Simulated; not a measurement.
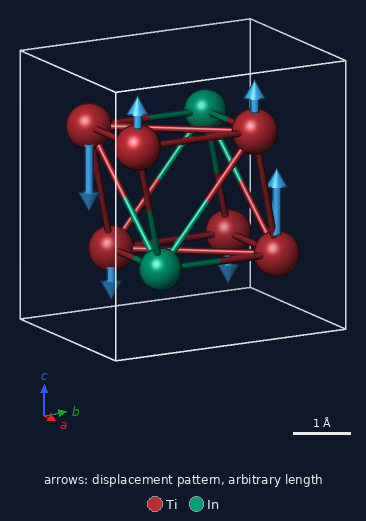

One vibrational mode of crystalline Ti3In at the zone centre. Displacements are drawn as blue arrows; their common scale and sign are arbitrary. Style: ball-and-stick. Shown: the cell of the calculation, slightly off an axis.

Method: DFT PBE, scalar-relativistic, plane waves, PAW. Set-up: plane-wave cutoff 420 eV; k-point mesh 6 × 6 × 8; occupations fermi dirac; smearing width 0.15 eV; no spin polarisation.

The frequencies depend somewhat on the k-mesh and the smearing.

Question: What mode is this, and where does it lie in the spectrum?

Answer: This is the E₁g mode (doubly degenerate; one member of the set is drawn) at 139 cm⁻¹, optical level 3 of 12, counted from below (close levels taken together), Raman-active by symmetry. The In atoms stay at rest; atoms of one kind move against one another, with no net shift of their sublattice.

Run time: a run of the PBE phonon calculation behind this took 28 min of wall time on one thread of Intel Xeon at 2.5 GHz (Skylake/Cascade Lake), with a peak memory of 1.7 GiB. The host was shared, and the program was a development build.
